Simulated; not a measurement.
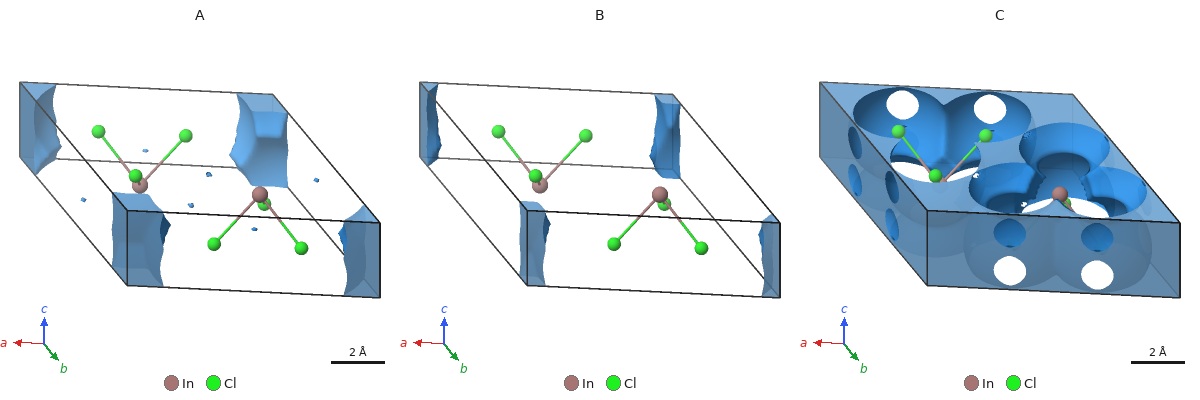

Three surfaces of the space that a probe's centre can reach in InCl₃ in space group P6_3/mmc, computed for probe radii of 0.25, 0.95, 1.45 Å, in shuffled order. Pale faces close the region where the drawn box cuts it.

Hard-sphere model; Shannon crystal radii (six-coordinate where tabulated): In 0.94 Å, Cl 1.67 Å.

The cell is taken from the input geometry of an electronic-structure calculation (not necessarily at equilibrium).

```
In Cl
1.0
     9.58868    0.00000    0.00000
    -4.79434    8.30404    0.00000
     0.00000    0.00000    3.41145
In Cl
2 6
Direct
  0.66667 0.33333 0.25000
  0.33333 0.66667 0.75000
  0.78184 0.21816 0.75000
  0.43633 0.21816 0.75000
  0.78184 0.56367 0.75000
  0.21816 0.78184 0.25000
  0.56367 0.78184 0.25000
  0.21816 0.43633 0.25000
```

Question: Which panel belongs to which radius, and what does each show?

Answer: C: 0.25 Å, a three-dimensional network, 35 % of the volume. A: 0.95 Å, one-dimensional channels along [001], 6.5 % of the volume. B: 1.45 Å, one-dimensional channels along [001], 1.8 % of the volume. The larger the probe, the smaller the space left to it.

Timing: the LDA single point behind this (8 atoms in its input) took 7.6 s (wall time) on 2 threads of Intel Xeon Platinum 8488C (Sapphire Rapids), with a peak memory of 0.67 GiB. The host was shared with other jobs. The program was a development build.
